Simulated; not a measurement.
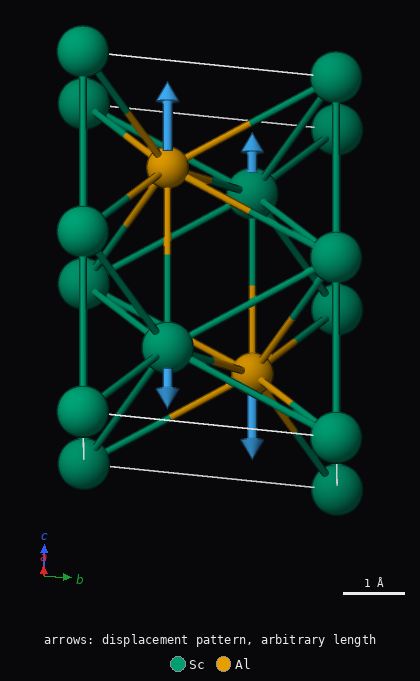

One vibrational mode of solid Sc₂Al at the zone centre. Displacements are drawn as blue arrows; their common scale and sign are arbitrary. Style: ball-and-stick. Shown: the cell of the calculation, from a free direction.

Level of theory: DFT LDA, scalar-relativistic, plane waves, PAW. Set-up: plane-wave cutoff 420 eV; k-point mesh 12 × 12 × 6; occupations fermi dirac; smearing width 0.15 eV; no spin polarisation.

The frequencies depend somewhat on the k-mesh and the smearing.

Describe the mode and give its frequency.

Answer. This is the B₁g mode at 233 cm⁻¹, optical level 6 of 10, counted from below, silent by symmetry (neither infrared- nor Raman-active). The Sc (2a) atoms stay at rest; all motion is along c; atoms of one kind move against one another, with no net shift of any sublattice; the kinetic energy is shared as Al 63 %, Sc 37 %.

The LDA phonon run behind this took 7.6 min of wall time on 2 threads of Intel Xeon Platinum 8259CL (Skylake/Cascade Lake), with a peak memory of 3.5 GiB. The host was shared, and the program was a development build.
